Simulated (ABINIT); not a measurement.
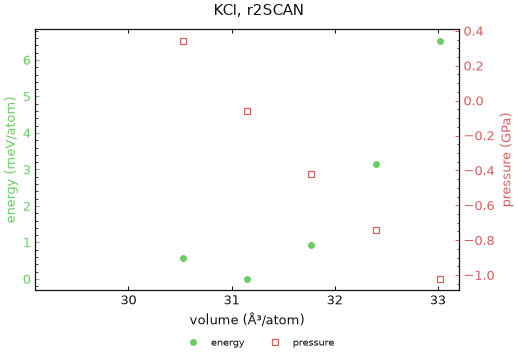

The plot gives the computed energy and pressure against volume for KCl, space group Fm-3m (No. 225).

Cell as given: a = 4.450 Å, b = 4.450 Å, c = 4.450 Å, α = 60.00°, β = 60.00°, γ = 60.00°; 2 atoms.

How it was computed, with ABINIT 10.8.3: plane-wave DFT, no spin polarisation; energies at scaled volumes of the given cell, shape and fractions fixed, counted from the fit's minimum, third-order Birch-Murnaghan fit. Level: r2SCAN.

k mesh 4×4×4; occupations Fermi–Dirac; smearing width 0.05 eV; potentials SG15 NC PBE v1.2; wave cutoff 843.6 eV.

The points at volume 29.28 Å³/atom and 29.90 Å³/atom are left out of the plot. What values does the calculation give there?

| volume (Å³/atom) | energy (meV/atom) | pressure (GPa) |
| --- | --- | --- |
| 29.28 | 6.91 | 1.30 |
| 29.90 | 2.81 | 0.79 |

Caveats: coarse k mesh; meta gga on norm conserving file of another functional; pressures at fixed basis lie under the slope of the energies.

Cost: a run of the r2SCAN equation of state behind this (2 atoms in its input) needed 54 s on 4 MPI ranks of Intel Xeon 6975P-C (Granite Rapids). Command: `mpirun --bind-to none -np 4 abinit run.abi > log 2>&1`. The host was shared with other jobs.
